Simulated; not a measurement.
Si15N16O8 (cell charge −1, with a compensating background) (cell with a defect)

The calculation's input:

```
crystal:
  lattice:
    - [0.0, 5.5482594259, 4.8966409927]
    - [0.0, -5.5482594259, 4.8966409927]
    - [8.9632349695, 0.0, 0.0]
  atoms:
    - { symbol: Si, position: [0.7098357661, 0.5636265021, 0.1757014336] }
    - { symbol: Si, position: [0.9634439835, 0.3105378947, 0.6769667407] }
    - { symbol: Si, position: [0.4663727464, 0.8106765627, 0.6780484375] }
    - { symbol: Si, position: [0.3115353122, 0.461276087, 0.8219641454] }
    - { symbol: Si, position: [0.8148988644, 0.9618903781, 0.8238126899] }
    - { symbol: Si, position: [0.059250083, 0.7152917039, 0.3232841002] }
    - { symbol: Si, position: [0.5618974881, 0.2110804136, 0.3238915117] }
    - { symbol: Si, position: [0.2130187504, 0.0588454197, 0.8276789526] }
    - { symbol: Si, position: [0.7135188563, 0.560360434, 0.8230631192] }
    - { symbol: Si, position: [0.9650250608, 0.3161134651, 0.3251298182] }
    - { symbol: Si, position: [0.4633949665, 0.8149616758, 0.3244202614] }
    - { symbol: Si, position: [0.3063293812, 0.4659561979, 0.1711827357] }
    - { symbol: Si, position: [0.8148843398, 0.9641520938, 0.1750208018] }
    - { symbol: Si, position: [0.0616661031, 0.7106416091, 0.6773434193] }
    - { symbol: Si, position: [0.5620133021, 0.2105747277, 0.6787814729] }
    - { symbol: "N", position: [0.3968142733, 0.2732960559, 0.2117683225], spin: 0.25 }
    - { symbol: "N", position: [0.8696674717, 0.7490599225, 0.2199251759] }
    - { symbol: "N", position: [0.1223544023, 0.4964788565, 0.7160049538] }
    - { symbol: "N", position: [0.6232329607, 0.9964481584, 0.7205010861] }
    - { symbol: "N", position: [0.9995852523, 0.120645748, 0.7802353] }
    - { symbol: "N", position: [0.4986444494, 0.6189577509, 0.7804570055] }
    - { symbol: "N", position: [0.7491004008, 0.3758730437, 0.2844748399] }
    - { symbol: "N", position: [0.2463041675, 0.8771723763, 0.3052797359], spin: 0.25 }
    - { symbol: "N", position: [0.3713383476, 0.2461280479, 0.783243622] }
    - { symbol: "N", position: [0.8714652743, 0.7461308459, 0.7805679459] }
    - { symbol: "N", position: [0.1197113174, 0.5014369598, 0.2795262812] }
    - { symbol: "N", position: [0.622538614, 0.9975983073, 0.2801503137] }
    - { symbol: "N", position: [0.9897932303, 0.1338192131, 0.2125151559], spin: 0.25 }
    - { symbol: "N", position: [0.4944718744, 0.6279868368, 0.2135650789] }
    - { symbol: "N", position: [0.7485233807, 0.3696638946, 0.7192121259] }
    - { symbol: "N", position: [0.2495114767, 0.8698422727, 0.7172329347] }
    - { symbol: O, position: [0.9698711826, 0.2556796482, 0.4998906354] }
    - { symbol: O, position: [0.4726067405, 0.7563866155, 0.5008643536] }
    - { symbol: O, position: [0.7194729161, 0.5066637113, 0.0001020658] }
    - { symbol: O, position: [0.2100898406, -0.029135629, -0.0064574604], spin: 0.25 }
    - { symbol: O, position: [0.508130714, 0.2132168364, 0.5014479151] }
    - { symbol: O, position: [0.0045764352, 0.7191143753, 0.5008829831] }
    - { symbol: O, position: [0.2492836257, 0.4751077084, -0.00403688] }
    - { symbol: O, position: [0.7568415836, 0.9678757126, -0.0006169687] }
  host:
    lattice:
      - [4.4816174847, -2.774129713, 0.0]
      - [4.4816174847, 2.774129713, 0.0]
      - [0.0, 0.0, 4.8966409927]
    atoms:
      - { symbol: Si, position: [0.0265563395, 0.3273913368, 0.2755526289] }
      - { symbol: Si, position: [0.9734436605, 0.6726086632, 0.7755526289] }
      - { symbol: Si, position: [0.6726086632, 0.9734436605, 0.2755526289] }
      - { symbol: Si, position: [0.3273913368, 0.0265563395, 0.7755526289] }
      - { symbol: "N", position: [0.0957423665, 0.3428419323, 0.6197857887] }
      - { symbol: "N", position: [0.9042576335, 0.6571580677, 0.1197857887] }
      - { symbol: "N", position: [0.6571580677, 0.9042576335, 0.6197857887] }
      - { symbol: "N", position: [0.3428419323, 0.0957423665, 0.1197857887] }
      - { symbol: O, position: [0.7901820859, 0.2098179141, 0.2253231646] }
      - { symbol: O, position: [0.2098179141, 0.7901820859, 0.7253231646] }
total_charge: -1
basis:
  ecutwfc: 420
  xc_grid: 2
kpoints:
  mp_grid: { grid: [2, 2, 2], shift: [0.5, 0.5, 0.5] }
hamiltonian:
  xc: pbe
scf:
  occupations: { method: gaussian, width: 0.01 }
output:
  forces: true
  stress: false
  eigenvalues: true
  populations: true
  charged_corrections:
    defect_position: [0.21298506, 0.06256757, 0.17697384]
    epsilon: [[5.695, 0.0, 0.0], [0.0, 6.4232, 0.0], [0.0, 0.0, 6.7848]]
  write_density: true
  write_potential: true
  elf: true
  volumetric_format: npy
magnetization:
  spin_polarized: true
relax:
  adjacent_minimum: "off"
  f_tol: 0.025
  max_steps: 45
```

Launched as:

```sh
dft run input.yaml --threads 4 --pin off --max-ram 10240MiB --backend cpu --events-out ev --progress --plain --runs-dir out
```

The fields are those of the run's last geometry, not of the input's.

Spin-polarised.

Theory: DFT PBE, scalar-relativistic, plane waves, PAW.

The density is the valence pseudo-density of a PAW calculation; it isn't the true density close to the nuclei.

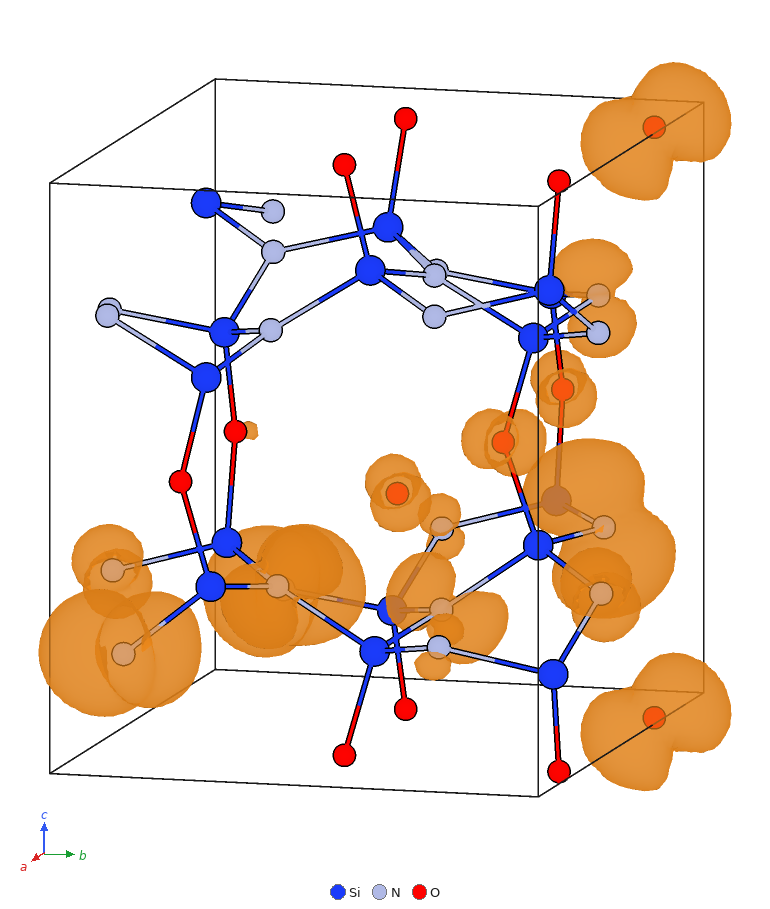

Figure 1. Isosurface of the spin density (up minus down) at +0.02 e/Å³ (orange), seen slightly off an axis. Sticks mark near contacts.

Question: Which atoms carry the moments, and with what signs?

Answer: The largest spin moments sit on N: +0.4 μB (×3); O: +0.3 μB in one cell of 39 atoms: parallel moments (a ferromagnetic arrangement) in this solution. The cell of the calculation (39 atoms) carries 3.0 μB of net spin moment.

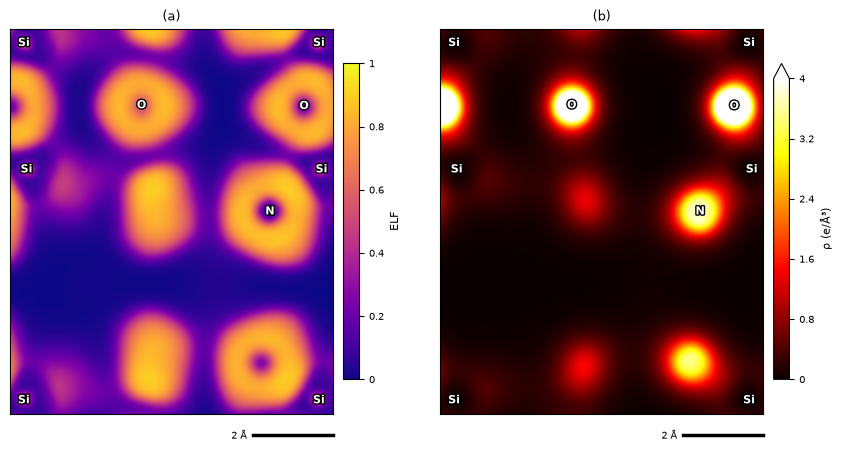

Figure 2. (a) ELF; (b) valence electron density on the (100) plane of the calculation cell.

Question: Interpret the plot.

Answer: The section cuts through Si, N and O sites. Atoms just off the plane (Si, 0.7 Å away and N, 0.3 Å away) can leave unmarked features too. Si–N (1.68 Å): ρ at the midpoint is about 1.2 e/Å³; the ELF peaks at about 0.90 between the atoms: a polar covalent bond. Si–O (1.63 Å): ρ at the midpoint is about 1.2 e/Å³; the ELF peaks at about 0.85 between the atoms, as expected for a shared but strongly polarised pair. Between the atoms the lowest density in this plane is 0.005 e/Å³. The ELF also peaks beside N and O, away from the bonds: non-bonding electrons, paired or unpaired.

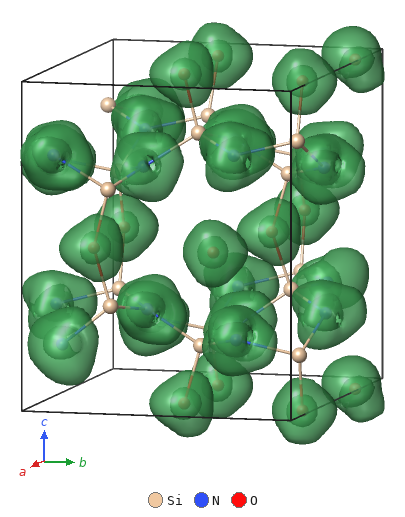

Figure 3. Isosurface of the electron localisation function at 0.75 (green), seen slightly off an axis. Core shells and regions of very low density are left out. Sticks mark near contacts.

Question: Where are the electrons localised?

Answer: At this value the surface marks out 16 regions on N in which the atom's valence shell and bonds are merged and eight regions on O in which the atom's valence shell and bonds are merged, counted in one cell of 39 atoms. Any copies at cell faces, edges or corners count once. Profiles from the grid: Si–O (1.60 Å): the ELF peaks at about 0.85 between the atoms; a polar covalent bond.

The PBE relaxation behind this (39 atoms in its input) took 5.2 min on 4 threads of Arm Neoverse V1, with a peak memory of 1.6 GiB. The machine was shared, and the program was a development build.
